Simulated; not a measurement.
Zr$_{8}$CN$_{6}$: several calculations on one system

Part 1: Relaxation

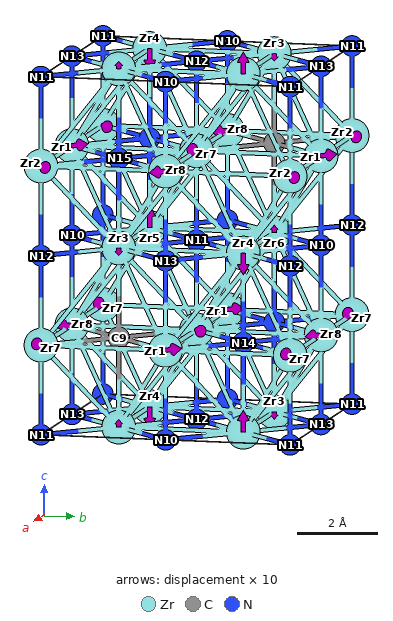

A relaxation of a defect cell of composition Zr8CN6. The starting structure is drawn; purple arrows show the displacements, magnified 10 times.

The picture is a ball-and-stick view of the conventional cell (2 times the calculation's cell), seen slightly off an axis. Lengths and directions refer to the drawn axes.

Case: C on a N site beside a N vacancy, charge +0, atoms relaxed.

These are results of DFT PBE, scalar-relativistic, plane waves, PAW, not measurements. Settings: plane-wave cutoff 420 eV; k-point mesh 4 × 4 × 4; occupations gaussian; smearing width 0.1 eV; no spin polarisation; atoms relaxed in a fixed cell; force threshold 0.02 eV/Å; at most 60 steps.

**Which element moves most?**

Zirconium: up to 0.058 Å, against 0.000 Å for carbon.

**What happened in the run?**

The energy falls by 0.151 eV per cell of the calculation in 4 geometry steps. The largest force component goes from 0.93 to 0.0012 eV/Å. The largest moves, 0.058 Å, are those of Zr4 and Zr5. Zr4 goes along −c. C and N stay in place. The lattice vectors keep their values. Among the contacts that change: Zr1–Zr2 3.249 → 3.327 Å, Zr1–Zr2 (another image) 3.249 → 3.171 Å, Zr1–Zr7 3.249 → 3.317 Å, Zr1–Zr7 (another image) 3.249 → 3.181 Å. Bond angles that change, for instance: Zr2–N12–Zr4 90.0° → 92.7°, Zr2–N12–Zr5 90.0° → 87.3°, Zr1–C9–Zr2 90.0° → 87.4°.

Limits of the set-up: the periodic images lie only 6.5 Å apart, so the values are limited by the cell's size.

Part 2: Relaxation

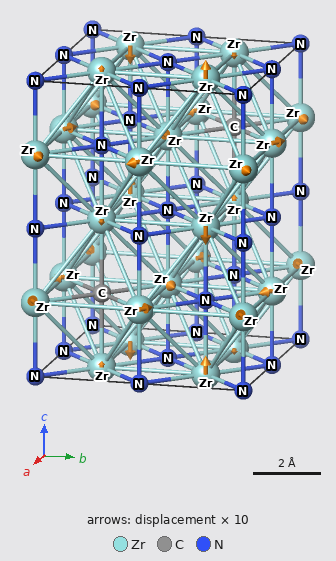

This is a relaxation of a defect cell of composition Zr$_{8}$CN$_{6}$. The starting structure is drawn; orange arrows show the displacements, 10 times their true length.

The picture is a ball-and-stick view of the conventional cell (2 times the calculation's cell), seen slightly off an axis. Lengths and directions refer to the drawn axes.

Theory: DFT PBE, scalar-relativistic, plane waves, PAW; settings changed.

The input:
```yaml
crystal:
  lattice:
    - [-4.5945978685, 4.5945978685, 0.0]
    - [-4.5945978685, 0.0, 4.5945978685]
    - [0.0, 4.5945978685, 4.5945978685]
  atoms:
    - { symbol: Zr, position: [0.75, 0.75, 0.75] }
    - { symbol: Zr, position: [0.25, 0.75, 0.75] }
    - { symbol: Zr, position: [0.75, 0.25, 0.75] }
    - { symbol: Zr, position: [0.75, 0.75, 0.25] }
    - { symbol: Zr, position: [0.25, 0.25, 0.75] }
    - { symbol: Zr, position: [0.25, 0.75, 0.25] }
    - { symbol: Zr, position: [0.75, 0.25, 0.25] }
    - { symbol: Zr, position: [0.25, 0.25, 0.25] }
    - { symbol: C, position: [1.0, 1.0, 0.5] }
    - { symbol: "N", position: [1.0, 0.5, 0.5] }
    - { symbol: "N", position: [1.0, 1.0, 0.0] }
    - { symbol: "N", position: [0.5, 0.5, 0.5] }
    - { symbol: "N", position: [0.5, 1.0, 0.0] }
    - { symbol: "N", position: [1.0, 0.5, 0.0] }
    - { symbol: "N", position: [0.5, 0.5, 0.0] }
basis:
  ecutwfc: 420
  xc_grid: 2
kpoints:
  mp_grid: { grid: [4, 4, 4], shift: [0.5, 0.5, 0.5] }
hamiltonian:
  xc: pbe
scf:
  occupations: { method: gaussian, width: 0.1 }
  mixing: { preconditioner: kerker }
output:
  forces: true
  eigenvalues: true
relax:
  adjacent_minimum: "off"
  f_tol: 0.02
  max_steps: 60
```

Command:
```bash
dft run input.yaml --threads 4 --pin off --max-ram 8192MiB --backend cpu --events-out ev --progress --plain --runs-dir out
```

Q: Which element moves most?

A: Zirconium: up to 0.058 Å, against 0.000 Å for nitrogen.

Q: What did the optimiser do to the structure, and how much energy did it gain?

A: The largest moves, 0.058 Å, are those of Zr4 and Zr5. Zr5 goes along +c. N and C stay in place. The lattice vectors keep their values. Among the contacts that change: Zr1–Zr2 3.249 → 3.327 Å, Zr1–Zr2 (another image) 3.249 → 3.170 Å, Zr1–Zr5 3.249 → 3.325 Å, Zr1–Zr7 3.249 → 3.312 Å. Among the angles between lasting bonds that change: Zr2–N12–Zr4 90.0° → 92.7°, Zr2–N12–Zr5 90.0° → 87.3°, Zr1–C9–Zr2 90.0° → 87.5°. Over 3 accepted moves (4 points after the start) the energy falls by 0.150 eV per cell of the calculation. The largest force component goes from 0.93 to 0.017 eV/Å. 1 step only repeated the SCF at the same geometry.

Limits of the set-up: the periodic images lie only 6.5 Å apart, so the values are limited by the cell's size.

Part 3: Path

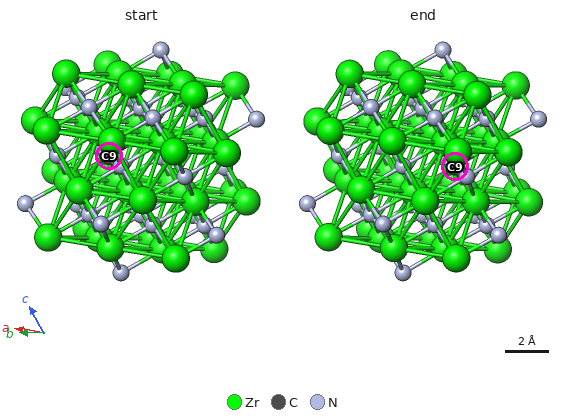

The two relaxed end points of a path for a defect cell of composition Zr₈CN₆ (15 atoms in the cell). Style: ball-and-stick. Shown: the atoms within 5.8 Å of the middle of the path, from a free direction. The moving atom is ringed, with any periodic copies. Bonds to atoms that aren't drawn are left out.

Computed with an electronic-structure code, DFT PBE, scalar-relativistic, plane waves, PAW.

Input
```yaml
crystal:
  lattice:
    - [-4.5945978685, 4.5945978685, 0.0]
    - [-4.5945978685, 0.0, 4.5945978685]
    - [0.0, 4.5945978685, 4.5945978685]
  atoms:
    - { symbol: Zr, position: [0.7560155953, 0.7447948522, 0.7552051478] }
    - { symbol: Zr, position: [0.2439844047, 0.7447948522, 0.7552051478] }
    - { symbol: Zr, position: [0.7522685235, 0.2477314765, 0.7477314765] }
    - { symbol: Zr, position: [0.7563363853, 0.7436636147, 0.2436636147] }
    - { symbol: Zr, position: [0.2436636147, 0.2563363853, 0.7563363853] }
    - { symbol: Zr, position: [0.2477314765, 0.7522685235, 0.2522685235] }
    - { symbol: Zr, position: [0.7560155953, 0.2552051478, 0.2447948522] }
    - { symbol: Zr, position: [0.2439844047, 0.2552051478, 0.2447948522] }
    - { symbol: C, position: [1.0, 1.0, 0.5] }
    - { symbol: "N", position: [1.0, 0.5, 0.5] }
    - { symbol: "N", position: [1.0, 1.0, 0.0] }
    - { symbol: "N", position: [0.5, 0.5, 0.5] }
    - { symbol: "N", position: [0.5, 1.0, 0.0] }
    - { symbol: "N", position: [1.0, 0.5, 0.0] }
    - { symbol: "N", position: [0.5, 0.5, 0.0] }
basis:
  ecutwfc: 420
  xc_grid: 2
kpoints:
  mp_grid: { grid: [4, 4, 4], shift: [0.0, 0.0, 0.0] }
hamiltonian:
  xc: pbe
scf:
  occupations: { method: gaussian, width: 0.1 }
output:
  forces: true
neb:
  images: 5
  f_tol: 0.05
  max_iterations: 70
  order_check: false
  final_atoms:
    - { symbol: Zr, position: [0.7439844032, 0.7447948129, 0.7552051871] }
    - { symbol: Zr, position: [0.2560155968, 0.7447948129, 0.7552051871] }
    - { symbol: Zr, position: [0.7436635973, 0.2563364027, 0.7563364027] }
    - { symbol: Zr, position: [0.7477314859, 0.7522685141, 0.2522685141] }
    - { symbol: Zr, position: [0.2522685141, 0.2477314859, 0.7477314859] }
    - { symbol: Zr, position: [0.2563364027, 0.7436635973, 0.2436635973] }
    - { symbol: Zr, position: [0.7439844032, 0.2552051871, 0.2447948129] }
    - { symbol: Zr, position: [0.2560155968, 0.2552051871, 0.2447948129] }
    - { symbol: C, position: [0.5, 1.0, 0.5] }
    - { symbol: "N", position: [1.0, 0.5, 0.5] }
    - { symbol: "N", position: [1.0, 1.0, 0.0] }
    - { symbol: "N", position: [0.5, 0.5, 0.5] }
    - { symbol: "N", position: [0.5, 1.0, 0.0] }
    - { symbol: "N", position: [1.0, 0.5, 0.0] }
    - { symbol: "N", position: [0.5, 0.5, 0.0] }
```

Command:
```bash
dft run input.yaml --threads 4 --pin off --max-ram 8192MiB --backend cpu --events-out ev --progress --plain --runs-dir out
```

What barrier does the band find between them, and by what path?

Answer. The two ends have the same energy, and the highest point, image 3, lies 5.06 eV above the start. The C atom travels furthest, 3.25 Å from end to end, along −a, on a straight line. At the highest image its nearest neighbour (Zr) is 1.95 Å away, against 2.28 Å at the start, and the surrounding atoms stand up to 0.29 Å off the mean of their end positions. The band is converged.

Energies of the converged images:

| image | path (Å) | E (eV) |
| --- | --- | --- |
| 0 | 0.00 | 0.000 |
| 1 | 0.56 | 1.378 |
| 2 | 1.13 | 3.860 |
| 3 | 1.69 | 5.056 |
| 4 | 2.26 | 3.860 |
| 5 | 2.82 | 1.378 |
| 6 | 3.38 | 0.000 |

The geometry at the top of the path:

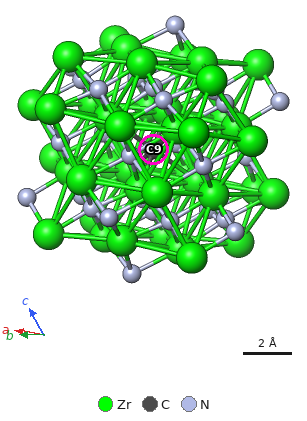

Limits of the set-up: the periodic images lie only 6.5 Å apart, so the values are limited by the cell's size.

Cost: 3 timed runs behind this (inputs of 15 atoms) took 17 s to 6.6 min of wall time each, on 4 threads of AMD EPYC 7R13 (Zen 3). For example: PBE relaxation, 21 s; PBE path search, 6.6 min. Each time covers all that its run computed. The hosts were shared, and the program was a development build.
